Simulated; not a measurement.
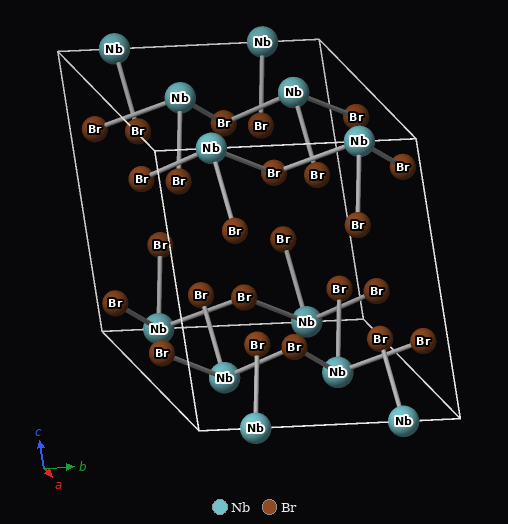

Drawn in the ball-and-stick manner and seen slightly off an axis. The parallelepiped is the conventional unit cell. Cell: a = 12.44 Å, b = 7.17 Å, c = 8.59 Å, α = 90.00°, β = 131.41°, γ = 90.00°.

What is drawn is a measured structure from the Crystallography Open Database, scaled to 99.3 % of the listed volume; it hasn't been relaxed. It went into a calculation with the program.

Characterise what is shown.

The structure is one of NbBr$_{4}$. Its lattice is base-centred monoclinic, its space group C2/m (No. 12). It has 20 atoms to the cell (4 Nb, 16 Br). The coordination shell of Nb holds six Br in a distorted octahedral arrangement at about 2.4 to 2.7 Å. Br takes three kinds of site: 4i with two Nb in a bent arrangement at about 2.6 Å; 8j with one Nb at about 2.4 Å; 4i with two Nb in a bent arrangement at about 2.7 Å. Some metal-metal contacts may not be counted. The bonds build NbBr4 chains along [010].

Level of theory and settings: DFT, PAW plane waves, r2SCAN, an energy cutoff of 500 eV, k-points about 0.22 Å⁻¹ apart, Gaussian smearing of 0.011 eV, no spin polarisation.

How large a gap does the method give, if there is one?

A semiconductor at this level, with a gap of 1.14 eV on the k-mesh.

What does a Bader analysis give?

Nb +1.86 e; Br -0.53 to -0.44 e.

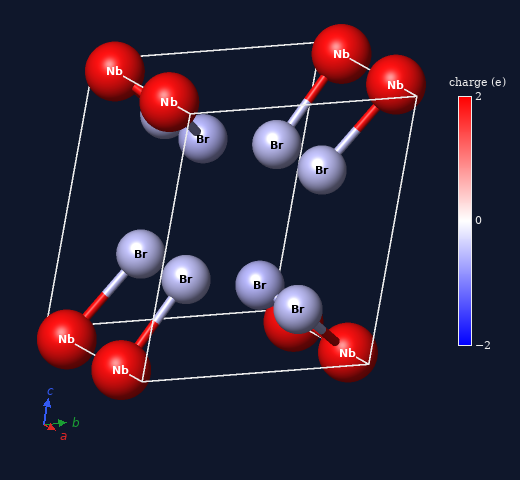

The atoms coloured by those charges. The run's cell of 10 atoms is drawn, so axes and origin can differ from the first picture.

Can this geometry be taken as optimised?

No. The largest force is 0.52 eV/Å, on Br. The pressure is 1.1 GPa, so the cell would expand. The stress isn't hydrostatic: its largest component is 2.1 GPa in size.

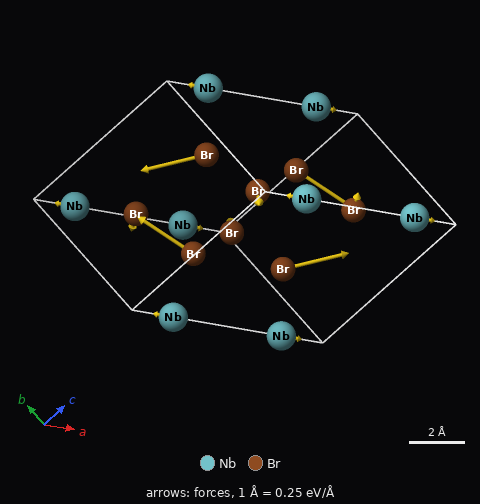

The forces as arrows. The run's cell of 10 atoms is drawn, so axes and origin can differ from the first picture.

Cost: the run behind this (10 atoms in its input) took 2.3 min (wall time) on one thread (processor not recorded). The program was a development build.
